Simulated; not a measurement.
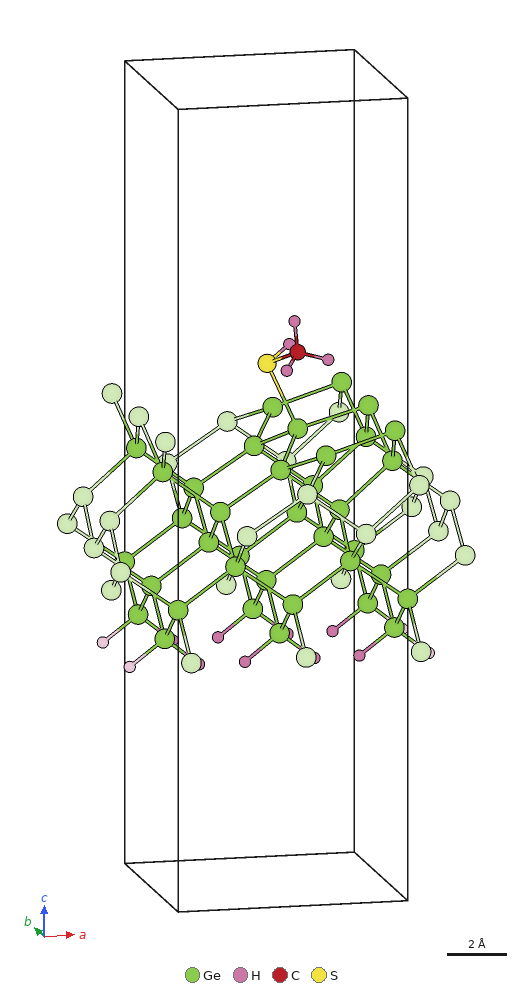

Shown here is a ball-and-stick view of the crystal, taken from the side at a slight tilt. One simulation cell is outlined, and atoms on its boundary appear in each equivalent place. Outside the box, the atoms bonded to those within are drawn, in fainter colours.

Ge24H12CS, a = 8.06 Å, b = 8.06 Å, c = 28.07 Å, α = 90.00°, β = 90.00°, γ = 90.00°.

Method: DFT PBE+D3(BJ), scalar-relativistic, plane waves, PAW; cutoff 420 eV, 3×3×1 k-mesh, Gaussian smearing of 0.1 eV, no spin polarisation.

What is the electronic character?

Answer. A semiconductor at this level, with a gap of 0.36 eV on the k-mesh (the true edges may lie between mesh points, so the gap can be somewhat smaller).

Starting structure: a measured structure from the Crystallography Open Database, from which, or from its relaxed cell, a slab was cut and an adsorbate added. The atoms were relaxed in a fixed cell with DFT PBE+D3(BJ), scalar-relativistic, plane waves, PAW, but for twelve held in place.

The PBE+D3(BJ) relaxation behind this (38 atoms in its input) took 12 min of wall time on 8 threads of Intel Xeon Platinum 8259CL (Skylake/Cascade Lake), with a peak memory of 7.7 GiB. The host was shared with other jobs. The program was a development build.
